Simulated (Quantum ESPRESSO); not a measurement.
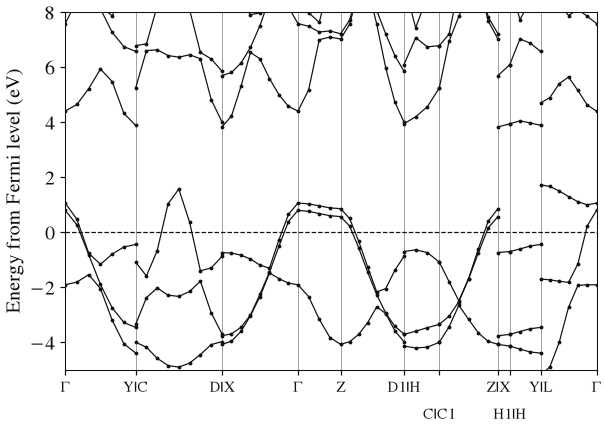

Band structure. Energies are counted from the Fermi level. The path has few k points, so lines between them are rough.

The material is I, space group Fmmm, 1 atom in the primitive cell; a = 4.57 Å, b = 4.48 Å, c = 3.23 Å, α = 70.58°, β = 67.69°, γ = 41.73°.

Quantum ESPRESSO 7.5; PBEsol, GBRV 1.5 PBEsol, no spin polarisation, no spin-orbit coupling, 9×9×9 k mesh, 612 eV cutoff, Fermi-Dirac smearing of 0.05 eV.

Q: Is there a gap at the Fermi level?

A: A metal: bands cross the Fermi level along this path.

Q: Which levels at Γ lie nearest to the Fermi level?

A: At Γ the nearest levels lie 1.92 eV below and 0.79 eV above the Fermi level.

An odd number of electrons without spin polarisation forces a metal. Spin-orbit coupling is left out, which matters for I. Bands are joined in order of energy, so crossings between the computed points show as kinks or gaps. In reduced coordinates of the cell that was run, Y is (0.5, 0, 0.5), C is (0.5, 0.114, 0.614), D is (0.05, 0.5, 0.55), X is (0, 0.5, 0.5), Z is (0.5, 0.5, 0), D1 is (0.95, 0.5, 0.45), H is (0.862, 0.362, 0.5), C1 is (0.5, 0.886, 0.386), H1 is (0.138, 0.638, 0.5) and L is (0.5, 0.5, 0.5).

Time and hardware: the PBEsol band structure behind this took 25 s of wall time on 2 MPI ranks of AMD EPYC 7R43 (Zen 3). The host was shared with other jobs, which can slow a run.
